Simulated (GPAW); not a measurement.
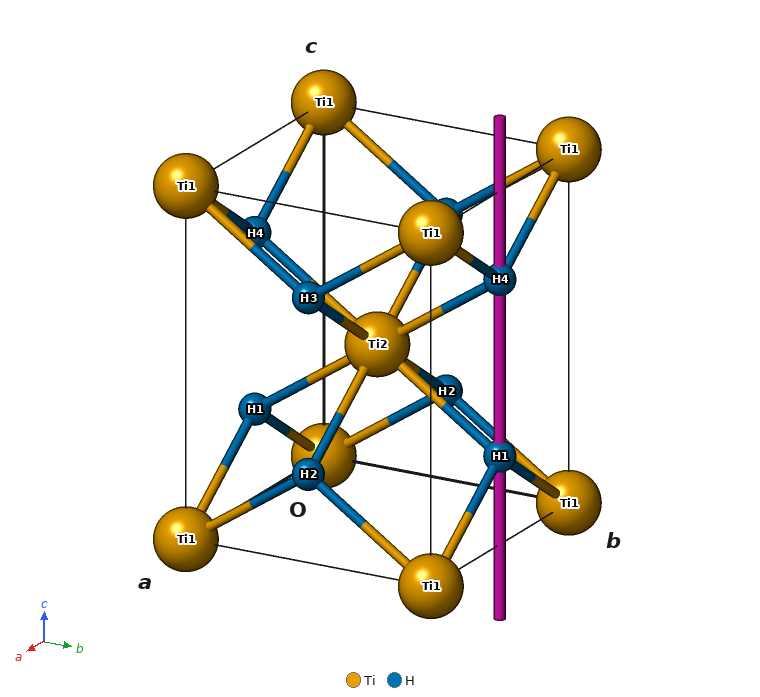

The coloured rod is the axis of a symmetry operation of the crystal. Crystal: TiH2, an entry of the Crystallography Open Database, as set up for an electronic-structure calculation. The drawing is computed from the coordinates (standard cell, symmetry found to 0.002 Å).

a = 3.193 Å, b = 3.193 Å, c = 4.267 Å, α = 90.00°, β = 90.00°, γ = 90.00°.

```
atom       x       y       z
 Ti1  0.0000  0.0000  0.0000
  H1  0.5000  0.0000  0.2500
  H2  0.0000  0.5000  0.2500
 Ti2  0.5000  0.5000  0.5000
  H3  0.0000  0.5000  0.7500
  H4  0.5000  0.0000  0.7500
```

Take the operation x, y, z → −y+3/2, x+1/2, z+1/2.

Question: What kind of operation is it, and where does it lie?

Answer: It is a 4₂ screw rotation with translation (0, 0, 1/2), about the line along [0 0 1] through (1/2, 1, 1/2).

Question: Onto which atom does it carry each atom (up to whole multiples of a, b and c)?

Answer: Ti1 → Ti2, H1 → H4, H2 → H3, Ti2 → Ti1, H3 → H2, H4 → H1.

Timing: a run of the PBE single point behind this (3 atoms in its input) needed 40 s (wall time) on one thread of Intel Xeon 6975P-C (Granite Rapids). The host was shared with other jobs, which can slow a run.
